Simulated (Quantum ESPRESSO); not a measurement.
## Energy of GaAs along an even scaling of the cell

System: GaAs (F-43m, 2 atoms in the cell).
Method: Kohn-Sham DFT of a periodic cell, vdW-DF2, PseudoDojo 0.4.1 SR PBE standard, no spin polarisation (Quantum ESPRESSO 7.5).

The 7 runs differ only in the geometry, by an even scaling of the cell at fixed fractional positions. The structure derives from an entry of the Crystallography Open Database.

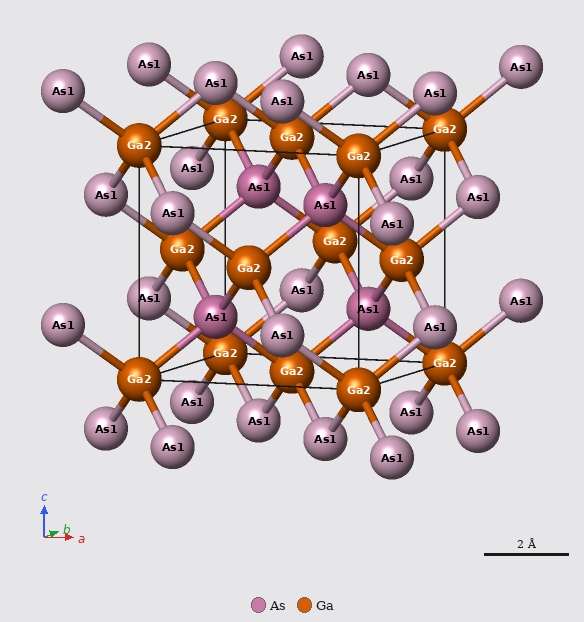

Figure 1. The structure of run 4 (ball-and-stick view of the cell 4 times as large as that of the calculation, set on its symmetry axes, seen slightly off an axis; neighbours outside the cell are drawn fainter; atoms are numbered from 1 in the order of the input).

**Input of run 4**
```
&CONTROL
  calculation = 'scf'
  prefix = 'pwscf'
  outdir = './tmp'
  pseudo_dir = './pseudo'
  tprnfor = .true.
  tstress = .true.
  disk_io = 'nowf'
/
&SYSTEM
  ibrav = 0
  nat = 2
  ntyp = 2
  ecutwfc = 84
  nbnd = 21
  input_dft = 'vdw-df2'
  occupations = 'smearing'
  smearing = 'fd'
  degauss = 0.00367493
/
&ELECTRONS
  conv_thr = 4d-10
  electron_maxstep = 120
  mixing_beta = 0.5
/
ATOMIC_SPECIES
As    74.9216 As.upf
Ga    69.7230 Ga.upf
CELL_PARAMETERS angstrom
   0.0000000000    2.8268500000    2.8268500000
   2.8268500000    0.0000000000    2.8268500000
   2.8268500000    2.8268500000    0.0000000000
ATOMIC_POSITIONS crystal
As     0.7500000000    0.7500000000    0.7500000000
Ga     0.0000000000    0.0000000000    0.0000000000
K_POINTS automatic
8 8 8 0 0 0
```

Command:
```bash
OMP_NUM_THREADS=1 pw.x -in pw.in > pw.out
```

Lattice vectors (Å) and fractional positions of run 4:
```
   0.000000    2.826850    2.826850
   2.826850    0.000000    2.826850
   2.826850    2.826850    0.000000
As  0.750000  0.750000  0.750000
Ga  0.000000  0.000000  0.000000
```

Run 2 differs from it as follows:
```diff
-   0.0000000000    2.8268500000    2.8268500000
-   2.8268500000    0.0000000000    2.8268500000
-   2.8268500000    2.8268500000    0.0000000000
+   0.0000000000    2.7886446409    2.7886446409
+   2.7886446409    0.0000000000    2.7886446409
+   2.7886446409    2.7886446409    0.0000000000
```

**Results, with one run withheld**

```csv
run,volume per atom (Å³),"free energy per atom, from the lowest run given (meV)",pressure (GPa),gap on the mesh (eV)
1,21.234,128.61,12.94,0.64
2,21.686,?,?,?
3,22.138,67.07,8.97,0.30
4,22.590,44.09,7.31,0.14
5,23.041,25.52,5.84,0.00
6,23.493,10.93,4.48,0.00
7,23.945,0.00,3.25,0.00
```

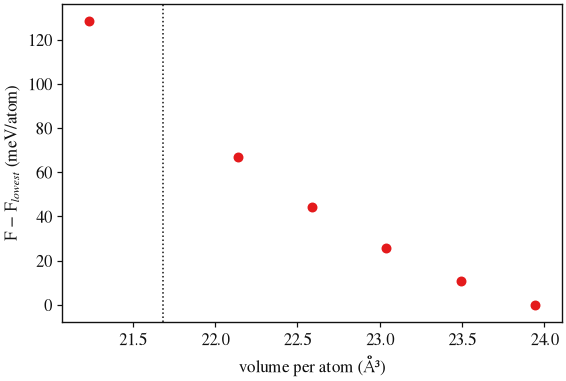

Figure 2. Free energy per atom of the runs given; the dotted line marks run 2.

Estimate the energy of run 2 from the others.

A cubic polynomial in V^(−2/3) (the Birch–Murnaghan form), fitted to the 6 runs given, misses them by at most 0.03 meV per atom. With x = V^(−2/3) − 0.12469 Å⁻², it reads F = 38.632 + 11812 x + 6.7252e+05 x² + 2.1395e+06 x³ (meV per atom). At run 2 it gives 95.09 meV per atom, and the run itself gives 95.05. The slope of the fit gives a pressure −dF/dV of 10.87 GPa there, and the run prints 10.85 GPa. The fit has no minimum inside this range. The gap on the mesh lies between 0.00 eV (run 5) and 0.64 eV (run 1); run 2 has 0.47 eV. These are gaps of this functional on this mesh, which can miss the band edges; they aren't the measured gap.

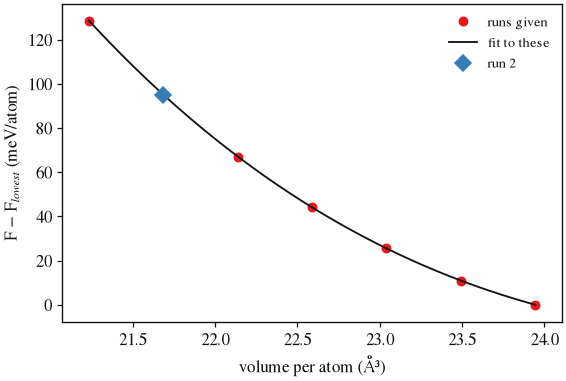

Figure 3. The fit and the withheld run.

**Some lines of the output (run 2)**
```
[...]
     unit-cell volume          =     292.6888 (a.u.)^3
     number of k points=    29  Fermi-Dirac smearing, width (Ry)=  0.0037
     total energy              =    -366.64504210 Ry
     total energy              =    -366.65465322 Ry
     total energy              =    -366.65509685 Ry
     total energy              =    -366.65522658 Ry
     total energy              =    -366.65523300 Ry
     total energy              =    -366.65523334 Ry
     total energy              =    -366.65523339 Ry
     the Fermi energy is     9.5935 ev
!    total energy              =    -366.65523339 Ry
     The total energy is F=E-TS. E is the sum of the following terms:
     Computing stress (Cartesian axis) and pressure
          total   stress  (Ry/bohr**3)                   (kbar)     P=      108.50
```

Notes: Also noted for this run: potentials made for another functional. Points of doubt noted for this run: potentials made for another functional.

Run times: 7 timed runs behind this (vdW-DF2 single point; inputs of 2 atoms) took 1.8 min of wall time each, on one thread of Arm Neoverse V1. The hosts were shared, so the times are rough.
